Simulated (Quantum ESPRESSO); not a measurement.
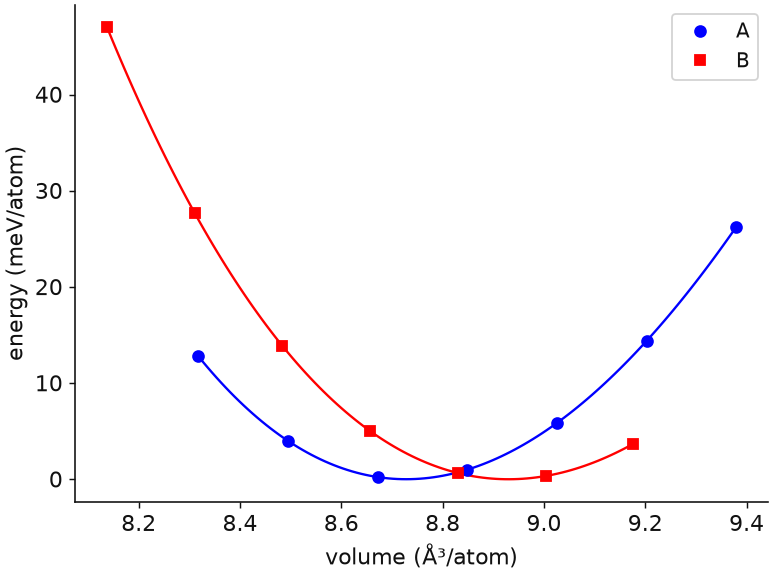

The figure compares two calculations of the energy against volume, each curve from its own zero. The first is for BeCo, space group Pm-3m (No. 221).

The cell holds 2 atoms.

Calculation (Quantum ESPRESSO 7.5): plane-wave DFT, collinear spins; energies at scaled volumes of the given cell, shape and fractions fixed, counted from the fit's minimum, third-order Birch-Murnaghan fit. Level: PBE, collinear spin.

- k mesh: 10×10×10
- occupations: Fermi–Dirac
- smearing width: 0.05 eV
- potentials: SSSP 1.3 efficiency PBE
- wave cutoff: 748.3 eV
- density cutoff: 5987 eV

In the second, Co is replaced by Ni on all its sites, which gives BeNi in the same structure. The second calculation uses k mesh 10×10×10.

**Which of A and B is the second calculation, and what did the change do?**

B. The equilibrium volume rises from 8.73 to 8.93 Å³/atom (+2.3 %) and the bulk modulus falls from 196 to 182 GPa (−7.1 %).

V0 and the bulk modulus come from third-order Birch–Murnaghan fits.

Time and hardware: of two timed runs behind this (PBE equation of state; inputs of 2 atoms), the shorter needed 4.7 min of wall time and the longer 4.8 min, on one thread of Arm Neoverse V1 or Arm Neoverse V2. Launch command: `OMP_NUM_THREADS=1 pw.x -in pw.in > pw.out`. The hosts were shared with other jobs, which can slow a run.
